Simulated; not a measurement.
Take the following structure.

```
CELL_PARAMETERS angstrom
3.83955 0.00000 0.00000
0.00000 3.83955 0.00000
0.00000 0.00000 3.83955
ATOMIC_POSITIONS crystal
Li 0.00000 0.50000 0.50000
Li 0.50000 0.00000 0.50000
Li 0.50000 0.50000 0.00000
Cl 0.00000 0.00000 0.00000
O 0.50000 0.50000 0.50000
```

Before looking at a picture, describe the arrangement of atoms.

The structure is one of Li3ClO. It belongs to space group Pm-3m (No. 221) and has a primitive cubic lattice. The arrangement is known as cubic antiperovskite. The cell holds 5 atoms (3 Li, 1 Cl, 1 O), Z = 1. Cl bonds to twelve Li in a cuboctahedral arrangement at 2.71 Å. The O atoms are each bonded to six Li in an octahedral arrangement at 1.92 Å. The bonds build a three-dimensional framework.

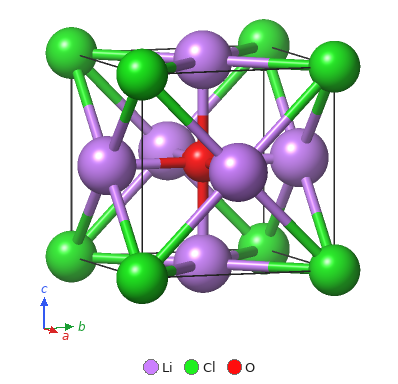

We look at a ball-and-stick model of the crystal slightly off an axis. The conventional unit cell is drawn as a box.

The initial geometry was a structure listed in the Materials Project. The geometry was optimised with DFT PBEsol, scalar-relativistic, plane waves, PAW.

Cost: the PBEsol cell relaxation behind this (5 atoms in its input) needed 3 s (wall time) on 4 threads of Arm Neoverse V2, with a peak memory of 0.34 GiB. The host was shared, so the time is rough. The program was a development build.
